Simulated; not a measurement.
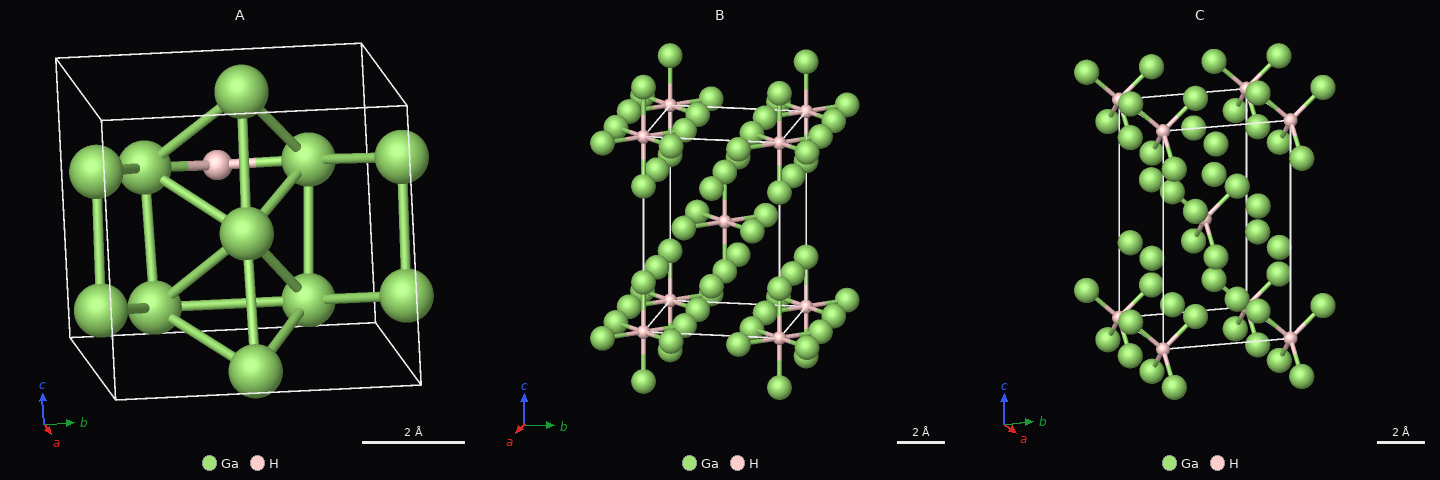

Three structures of Ga$_{8}$H, each relaxed to rest (conventional cells in solid outline, small ones repeated, each panel with its own scale). Method: DFT PBE, scalar-relativistic, plane waves, PAW, without spin polarisation.

Question: What are the structures shown?

Answer: A: 9 atoms a cell on a primitive monoclinic lattice, Pm; B: 18 atoms a cell on a body-centred tetragonal lattice, I4/mmm; C: 18 atoms a cell on a body-centred tetragonal lattice, I-4m2.

Question: Rank them by energy, lowest first.

Answer: A, then C (+24 meV/atom) and B (+41 meV/atom), energies at zero smearing.

Question: Collect the results in a table.

Answer:
| panel | structure | E − E(lowest) (meV/atom) | volume (Å³/atom) | gap (eV) |
| --- | --- | --- | --- | --- |
| A | Pm | 0 | 17.6 | metal |
| C | I-4m2 | 24 | 17.5 | metal |
| B | I4/mmm | 41 | 17.5 | metal |

Some of these may be structure types tried for this composition rather than known phases, and the most stable form need not be among them. Gaps are taken on the k-mesh, the band path or extra points of each run.

Time and hardware: 3 timed runs behind this (PBE cell relaxation; inputs of 9 atoms) took 86 s to 11 min of wall time each, on 2 threads of Arm Neoverse V2 or Intel Xeon 6975P-C (Granite Rapids). The hosts were shared, so the times are rough. The program was a development build.
